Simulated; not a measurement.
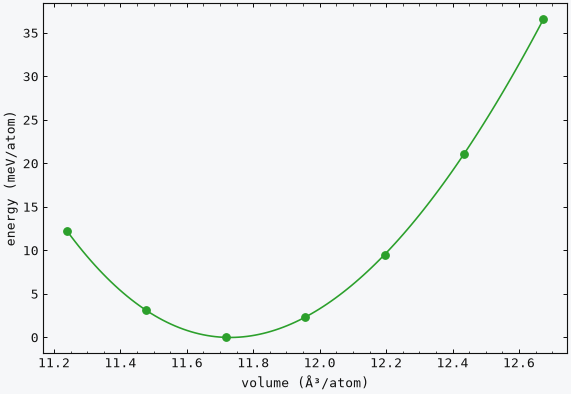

The plot gives the computed energy against volume for AlNi, space group Pm-3m (No. 221).

The given structure:
```
CELL_PARAMETERS angstrom
2.88100 0.00000 0.00000
0.00000 2.88100 0.00000
0.00000 0.00000 2.88100
ATOMIC_POSITIONS crystal
Ni 0.50000 0.50000 0.50000
Al 0.00000 0.00000 0.00000
```

Calculation: plane-wave DFT, collinear spins; energies at scaled volumes of the given cell, shape and fractions fixed, counted from the fit's minimum, third-order Birch-Murnaghan fit. Level: r2SCAN, collinear spin.

- k mesh: 9×9×9
- occupations: Fermi–Dirac
- smearing width: 0.05 eV
- potentials: built-in PAW
- wave cutoff: 500 eV
- density cutoff: 2000 eV

This calculation gives: equilibrium volume 11.73 Å³/atom and bulk modulus 177 GPa.

Now the level changes from r2SCAN to PBE. The second calculation uses wave cutoff 420.0 eV. How do these quantities change?

The equilibrium volume rises from 11.73 to 12.10 Å³/atom (+3.2 %) and the bulk modulus falls from 177 to 160 GPa (−10 %).

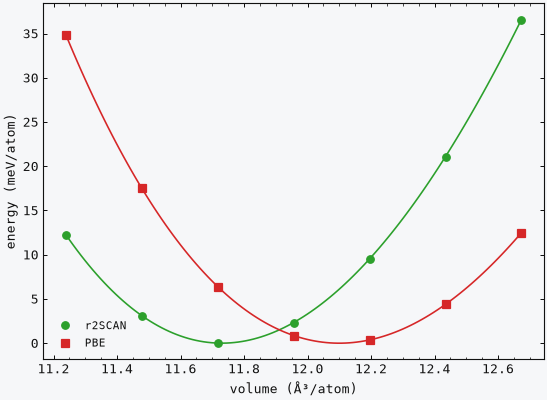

The two results together.

For r2SCAN, limits of the calculation: state may lie high.

V0 and the bulk modulus come from third-order Birch–Murnaghan fits.

Wall time of the runs with 2 atoms in the input: PBE single point (7 runs), 1.1 to 1.5 s each; r2SCAN single point (7 runs), 3.6 to 4.3 s each; PBE equation of state, 8.6 s; r2SCAN equation of state, 27 s. They ran on 2 threads of Intel Xeon Platinum 8559C (Emerald Rapids). This isn't a like-for-like benchmark. The hosts were shared with other jobs. The program was a development build.
